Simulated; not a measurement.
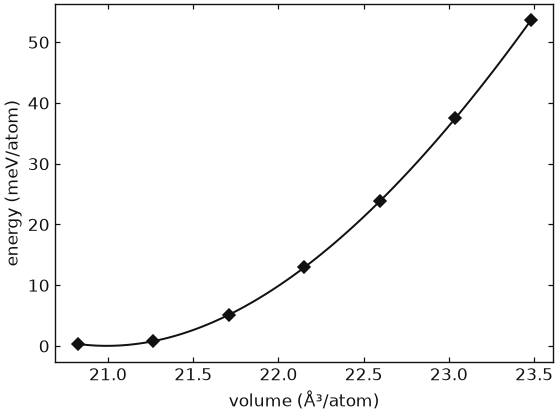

The figure shows the energy against volume for GeSe, space group Fm-3m (No. 225).

Cell as given: a = 3.972 Å, b = 3.972 Å, c = 3.972 Å, α = 60.00°, β = 60.00°, γ = 60.00°; 2 atoms.

Computed with an electronic-structure code: all-electron LAPW DFT, no spin polarisation; energies at scaled volumes of the given cell, shape and fractions fixed, counted from the fit's minimum, third-order Birch-Murnaghan fit. Level: LDA.

| setting | value |
| --- | --- |
| k mesh | 8×8×8 |
| occupations | Fermi–Dirac |
| smearing width | 0.05 eV |
| potentials | all electron LAPW, scalar relativistic |
| program settings | basis error eV/atom 0.001 |

This calculation gives: equilibrium volume 20.99 Å³/atom and bulk modulus 71.3 GPa.

Now the level changes from LDA to PBEsol. What happens?

The equilibrium volume rises from 20.99 to 21.50 Å³/atom (+2.4 %) and the bulk modulus falls from 71.3 to 66.9 GPa (−6.2 %).

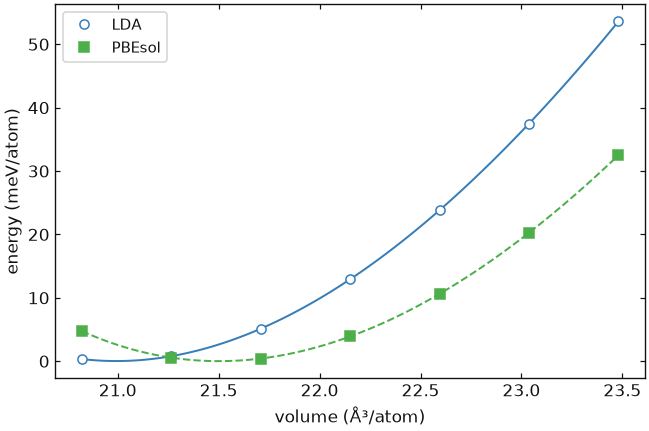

The two results together.

V0 and the bulk modulus come from third-order Birch–Murnaghan fits.

Wall time of the runs with 2 atoms in the input: LDA equation of state, 50 s; PBEsol equation of state, 55 s. They ran on one thread of Arm Neoverse V1. This isn't a like-for-like benchmark. The hosts were shared with other jobs. The program was a development build.
